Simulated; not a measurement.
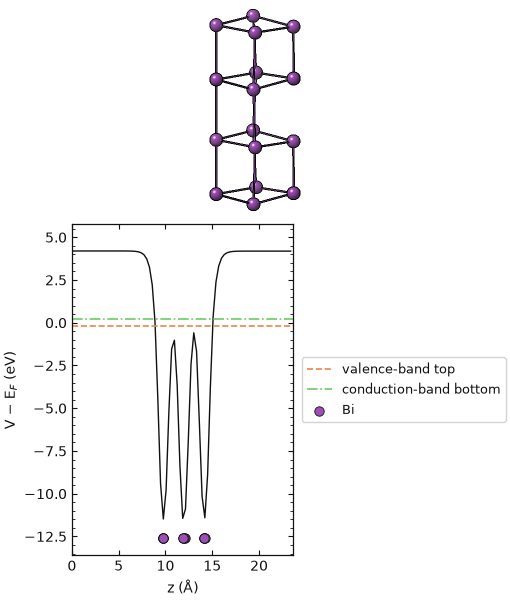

Plane-averaged electrostatic potential energy of an electron across the slab; circles at the bottom mark the heights of the atoms. The structure is drawn too.

Structure: a (110) slab cut from Bi (R-3m), 12 atoms in the cell, the slab at its places in the relaxed adsorbed structure; a = 9.37 Å, b = 6.52 Å, c = 23.68 Å, α = 90.00°, β = 90.00°, γ = 87.35°.

DFT PBE+D3(BJ), scalar-relativistic, plane waves, PAW, no spin polarisation, 2×3×1 k mesh, 420 eV cutoff, Gaussian smearing of 0.1 eV.

Q: What are the ionisation potential and the electron affinity of the slab?

A: From the vacuum level at the right face the ionisation potential is 4.41 eV and the electron affinity 3.98 eV; the left face gives the same. The slab's gap, their difference before rounding, is 0.43 eV. The two vacuum levels nearly agree, so the slab has next to no dipole along its normal.

Q: How thick are slab and vacuum?

A: The outermost atoms are 4.4 Å apart, which leaves 19.3 Å of vacuum in a cell 23.7 Å high.

The atoms aren't at rest in this cell (largest force 0.4 eV/Å), so the relaxed material can differ. Spin-orbit coupling is left out, which matters for Bi.

The PBE+D3(BJ) single point behind this (12 atoms in its input) took 22 s on 4 threads of Arm Neoverse V2, with a peak memory of 2.5 GiB. Command: `dft run input.yaml --threads 4 --pin off --max-ram 10240MiB --backend cpu --events-out ev --progress --plain --runs-dir out`. The host was shared, and the program was a development build.
